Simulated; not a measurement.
## Two runs on C

System: C (2 atoms in the cell).
Method of run 1: Kohn-Sham DFT of a periodic cell, PBE with D3(BJ), built-in PAW, no spin polarisation.

The structure derives from an entry of the Crystallography Open Database. Text and figures count atoms from 1; the logs count them from 0 in places.

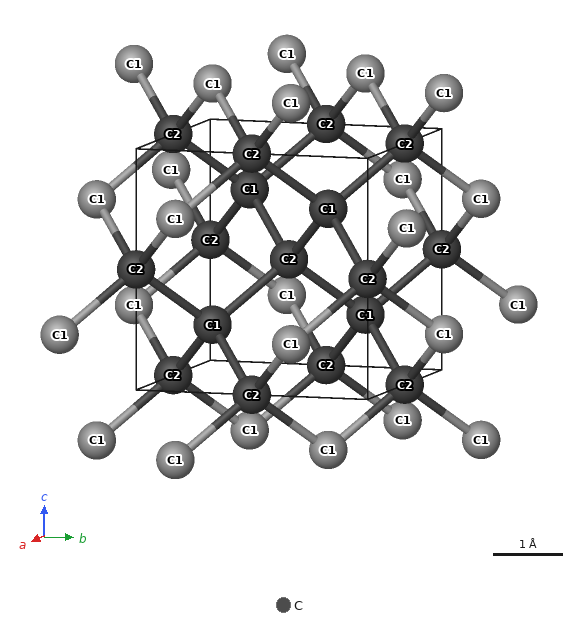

Fig. 1: The input geometry (ball-and-stick view of the cell 4 times as large as that of the calculation, set on its symmetry axes, seen slightly off an axis; neighbours outside the cell are drawn fainter; atoms are numbered from 1 in the order of the input). Near neighbours in the crystal (not all of them lie inside the picture): C has 4 C at 1.54 Å.

### Input, run 1
```yaml
crystal:
  lattice:
    - [0.0, 1.78337, 1.78337]
    - [1.78337, 0.0, 1.78337]
    - [1.78337, 1.78337, 0.0]
  atoms:
    - { symbol: C, position: [0.75, 0.75, 0.75] }
    - { symbol: C, position: [0.5, 0.5, 0.5] }
hamiltonian:
  xc: pbe
  pseudopotentials: { kind: paw }
  dispersion: d3bj
kpoints:
  mp_grid: { grid: [13, 13, 13] }
scf:
  occupations: { method: fermi_dirac, width: 0.05 }
output:
  forces: true
  stress: true
  eigenvalues: true
```

Command:
```bash
dft run input.yaml --threads 2 --pin off --max-ram 5120MiB --backend cpu --events-out ev --progress --plain --runs-dir out
```

Hardware: 2 threads of Arm Neoverse V2, 24 GiB of memory available, shared host.

### Output, shortened to warnings, some set-up lines, iterations and results (run 1)
```
Basis set: ecut = 420 eV, 229 PW (Γ), exchange–correlation on 36×36×36 points (8 copies of the dense FFT grid, shifted against one another)
Symmetry: 48 space group operations
k-points: 84 of 2197
Initial density: superposition of atomic densities (neutral atoms: chi_scale 0, normalization atom), corrected by the library's trained network
[...]
SCF iter   1: F=—  HF=-501.997988 eV  |F-HF|=—  |Δ(HF+E_count)|=         —  Δρ=1.76e-3  dr2=9.21e-5  ethr=1.77e-3  ⟨swp⟩=4.7  Hψ=4335  notcnv=0
SCF iter   2: F=—  HF=-501.998107 eV  |F-HF|=—  |Δ(HF+E_count)|=   1.19e-4  Δρ=9.02e-4  dr2=2.48e-5  ethr=1.15e-6  ⟨swp⟩=2.1  Hψ=1644  notcnv=0
SCF iter   3: F=—  HF=-501.998159 eV  |F-HF|=—  |Δ(HF+E_count)|=   5.23e-5  Δρ=1.30e-4  dr2=1.21e-6  ethr=3.10e-7  ⟨swp⟩=2.1  Hψ=996  notcnv=0
SCF iter   4: F=—  HF=-501.998159 eV  |F-HF|=—  |Δ(HF+E_count)|=   4.01e-7  Δρ=5.92e-5  dr2=2.14e-7  ethr=1.51e-8  ⟨swp⟩=1.2  Hψ=703  notcnv=0
SCF iter   5: F=-501.998159 eV  HF=-501.998159 eV  |F-HF|=1.23e-11  |Δ(HF+E_count)|=   1.31e-8  Δρ=4.07e-6  dr2=7.74e-10  ethr=2.68e-9  ⟨swp⟩=2.4  Hψ=1001  notcnv=0
SCF iter   6: F=-501.998159 eV  HF=-501.998159 eV  |F-HF|=9.15e-12  |Δ(HF+E_count)|=  4.44e-11  Δρ=3.98e-7  dr2=4.95e-12  ethr=9.68e-12  ⟨swp⟩=1.4  Hψ=2028  notcnv=0
SCF 1 converged in 6 iterations: F = -501.998159 eV  dr2 = 4.95e-12
SCF converged after 6 iterations
Free energy (F): -501.998159 eV
Harris-Foulkes:  -501.998159 eV  (|F-HF|=9.15e-12)
Internal energy: -501.998159 eV  (E = F + TS)
E sigma→0 (E₀):  -501.998159 eV
Fermi energy:    15.369105 eV
--- Per-component energies (eV) ---
  E_band       = 34.706523
  E_kinetic    = 184.535780
  E_local      = -122.399870  (includes V_loc(G=0)·N_el)
  E_nonlocal   = 53.316457
  E_hartree    = 26.768433
  E_xc         = -97.431438
  E_vxc        = -120.957160  (∫ρ·V_xc dr)
  E_paw        = -198.443513  (= ΣΔE_a)
  E_vpaw       = -13.325561  (= ΣTr[D̂ρ^β])
  E_aug_tail   = 0.000018  (compensation charges beyond the density's cutoff)
  E_ewald      = -347.961363
  E_disp       = -0.382660  (pairwise vdW)
  E_smearing   = -0.000000  (= −TS)
  E_closure    = -0.000000  (closes the sum)
  Σ components = -501.998159   (vs F -501.998159, Δ=0.00e0)
--- Forces (eV/Å), atoms counted from 1 ---
  atom   1  C     -0.00000000     0.00000000     0.00000000
  atom   2  C     -0.00000000     0.00000000    -0.00000000
  max |Σ_I F_I| component: 7.40e-17 eV/Å
--- Stress (GPa, compression-positive) ---
       -3.607116      -0.000000      -0.000000
        0.000000      -3.607116      -0.000000
       -0.000000       0.000000      -3.607116
  P = ⅓ Tr σ = -3.6071 GPa (-36.071 kbar)
```

For run 2 the input was changed thus:
```diff
-  dispersion: d3bj
+basis:
+  ecutwfc: "300 eV"
```

How does run 2 compare with run 1?

The total energies belong to different models, so their difference says nothing on which is more stable or more accurate. The pressure goes from −3.61 to 1.42 GPa. The number of SCF iterations is the same. The plane waves at Γ go from 229 to 137.

### Output, shortened to warnings, some set-up lines, iterations and results (run 2)
```
Warning: basis.ecutwfc = 300 eV is below the records' recommended 420 eV, and the density's cutoff is lower with it unless basis.ecutrho_ratio is high enough to keep the records' density cutoff: compare with a run at a higher cutoff
Basis set: ecut = 300 eV, 137 PW (Γ), exchange–correlation on 30×30×30 points (8 copies of the dense FFT grid, shifted against one another)
Symmetry: 48 space group operations
k-points: 84 of 2197
Initial density: superposition of atomic densities (neutral atoms: chi_scale 0, normalization atom), corrected by the library's trained network
[...]
SCF iter   1: F=—  HF=-501.408175 eV  |F-HF|=—  |Δ(HF+E_count)|=         —  Δρ=1.08e-2  dr2=2.20e-3  ethr=1.77e-3  ⟨swp⟩=4.6  Hψ=4225  notcnv=0
SCF iter   2: F=—  HF=-501.410153 eV  |F-HF|=—  |Δ(HF+E_count)|=   1.98e-3  Δρ=5.33e-3  dr2=4.88e-4  ethr=2.76e-5  ⟨swp⟩=1.0  Hψ=1345  notcnv=0
SCF iter   3: F=—  HF=-501.410983 eV  |F-HF|=—  |Δ(HF+E_count)|=   8.31e-4  Δρ=2.92e-4  dr2=1.59e-6  ethr=6.10e-6  ⟨swp⟩=2.0  Hψ=1008  notcnv=0
SCF iter   4: F=—  HF=-501.410991 eV  |F-HF|=—  |Δ(HF+E_count)|=   7.73e-6  Δρ=2.79e-5  dr2=2.25e-8  ethr=1.99e-8  ⟨swp⟩=2.7  Hψ=996  notcnv=0
SCF iter   5: F=-501.410991 eV  HF=-501.410991 eV  |F-HF|=1.42e-10  |Δ(HF+E_count)|=   3.81e-8  Δρ=1.47e-6  dr2=2.02e-10  ethr=2.81e-10  ⟨swp⟩=2.2  Hψ=955  notcnv=0
SCF iter   6: F=-501.410991 eV  HF=-501.410991 eV  |F-HF|=1.14e-13  |Δ(HF+E_count)|=  2.02e-10  Δρ=4.60e-8  dr2=5.47e-14  ethr=2.52e-12  ⟨swp⟩=1.0  Hψ=2019  notcnv=0
SCF 1 converged in 6 iterations: F = -501.410991 eV  dr2 = 5.47e-14
SCF converged after 6 iterations
Free energy (F): -501.410991 eV
Harris-Foulkes:  -501.410991 eV  (|F-HF|=1.14e-13)
Internal energy: -501.410991 eV  (E = F + TS)
E sigma→0 (E₀):  -501.410991 eV
Fermi energy:    15.392545 eV
--- Per-component energies (eV) ---
  E_band       = 34.752657
  E_kinetic    = 185.170567
  E_local      = -121.565723  (includes V_loc(G=0)·N_el)
  E_nonlocal   = 52.047792
  E_hartree    = 26.641647
  E_xc         = -97.713157
  E_vxc        = -121.328533  (∫ρ·V_xc dr)
  E_paw        = -198.030815  (= ΣΔE_a)
  E_vpaw       = -12.854802  (= ΣTr[D̂ρ^β])
  E_aug_tail   = 0.000063  (compensation charges beyond the density's cutoff)
  E_ewald      = -347.961363
  E_smearing   = -0.000000  (= −TS)
  E_closure    = 0.000000  (closes the sum)
  Σ components = -501.410991   (vs F -501.410991, Δ=0.00e0)
--- Forces (eV/Å), atoms counted from 1 ---
  atom   1  C      0.00000000    -0.00000000    -0.00000000
  atom   2  C      0.00000000    -0.00000000     0.00000000
  max |Σ_I F_I| component: 1.85e-16 eV/Å
--- Stress (GPa, compression-positive) ---
        1.424674      -0.000000      -0.000000
        0.000000       1.424674      -0.000000
       -0.000000       0.000000       1.424674
  P = ⅓ Tr σ = 1.4247 GPa (14.247 kbar)
```

### The two runs side by side

```tsv
quantity	run 1	run 2
outcome	converged	converged
free energy per atom (eV)	−250.9991	−250.7055
gap on the mesh (eV)	4.15	4.12
pressure (GPa)	−3.61	1.42
largest force (eV/Å)	0.000	0.000
SCF iterations	6	6
irreducible k-points	84	84
plane waves at Γ	229	137
```

For run 2: Warnings: the cutoff is below the recommended one.
